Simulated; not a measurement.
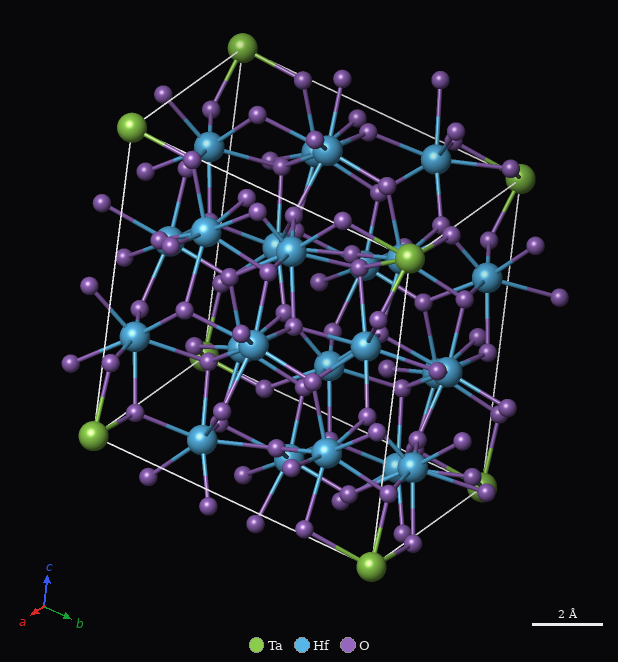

Figure: ball-and-stick view slightly off an axis. One simulation cell is outlined, and atoms on its boundary appear in each equivalent place. Some atoms of the next cells are drawn as well. Cell: a = 8.930 Å, b = 8.930 Å, c = 8.930 Å, α = 107.28°, β = 110.33°, γ = 110.82°.

The structure is one of Hf15TaO32. Symmetry: P1 (translations only). The cell comprises 1 formula unit: 15 Hf, 1 Ta, 32 O.

Provenance: a structure listed in the Materials Project, repeated into a supercell with a point defect put in. The atoms were relaxed in a fixed cell with DFT PBE, scalar-relativistic, plane waves, PAW.

The PBE relaxation behind this (48 atoms in its input) took 5.8 min (wall time) on 4 threads of Intel Xeon 6975P-C (Granite Rapids), with a peak memory of 3.8 GiB. The host was shared, and the program was a development build.
